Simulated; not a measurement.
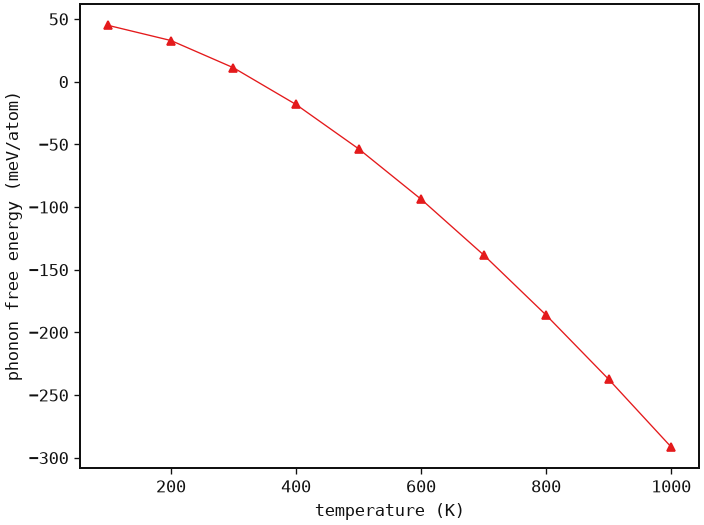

The picture above shows the phonon free energy against temperature for LaOF, space group R-3m (No. 166).

Starting cell:
```yaml
crystal:
  lattice:
    - [2.00688, 1.15867, 6.68950]
    - [-2.00688, 1.15867, 6.68950]
    - [0.00000, -2.31735, 6.68950]
  atoms:
    - { symbol: La, position: [0.24176, 0.24176, 0.24176] }
    - { symbol: La, position: [0.75824, 0.75824, 0.75824] }
    - { symbol: O, position: [0.12311, 0.12311, 0.12311] }
    - { symbol: O, position: [0.87689, 0.87689, 0.87689] }
    - { symbol: F, position: [0.37103, 0.37103, 0.37103] }
    - { symbol: F, position: [0.62897, 0.62897, 0.62897] }
```

Computed with an electronic-structure code: plane-wave density functional theory, PAW datasets, Gaussian smearing 0.05 eV: harmonic lattice thermodynamics at fixed volume from displacements in the supercell given; kB is Boltzmann's constant. Level: PBEsol, no spin polarisation.

- PAW set: soft_2
- wave cutoff: 420 eV
- symmetry use: detected
- k mesh of unit cell: 8×8×8
- supercell: (2, 2, 2)

From this curve and the settings, what does the calculation give for the phonon entropy and phonon heat capacity at the same points?

The phonon entropy rises from 0.756 kB/atom at temperature 100 K to 6.421 kB/atom at 1000 K. The phonon heat capacity rises from 1.299 kB/atom at temperature 100 K to 2.960 kB/atom at 1000 K.

```json
{"temperature (K)": "100", "phonon entropy (kB/atom)": "0.756", "phonon heat capacity (kB/atom)": "1.299"}
{"temperature (K)": "200", "phonon entropy (kB/atom)": "2.004", "phonon heat capacity (kB/atom)": "2.255"}
{"temperature (K)": "300", "phonon entropy (kB/atom)": "2.997", "phonon heat capacity (kB/atom)": "2.613"}
{"temperature (K)": "400", "phonon entropy (kB/atom)": "3.773", "phonon heat capacity (kB/atom)": "2.769"}
{"temperature (K)": "500", "phonon entropy (kB/atom)": "4.400", "phonon heat capacity (kB/atom)": "2.848"}
{"temperature (K)": "600", "phonon entropy (kB/atom)": "4.923", "phonon heat capacity (kB/atom)": "2.892"}
{"temperature (K)": "700", "phonon entropy (kB/atom)": "5.372", "phonon heat capacity (kB/atom)": "2.920"}
{"temperature (K)": "800", "phonon entropy (kB/atom)": "5.763", "phonon heat capacity (kB/atom)": "2.938"}
{"temperature (K)": "900", "phonon entropy (kB/atom)": "6.110", "phonon heat capacity (kB/atom)": "2.951"}
{"temperature (K)": "1000", "phonon entropy (kB/atom)": "6.421", "phonon heat capacity (kB/atom)": "2.960"}
```

The PBEsol phonon run behind this took 20 min of wall time on 4 threads of Arm Neoverse V1, with a peak memory of 6.3 GiB. The command was `dft run input.yaml --threads 4 --pin off --max-ram 8192MiB --backend cpu --events-out ev --progress --plain --runs-dir out`. The host was shared, so the time is rough. The program was a development build.
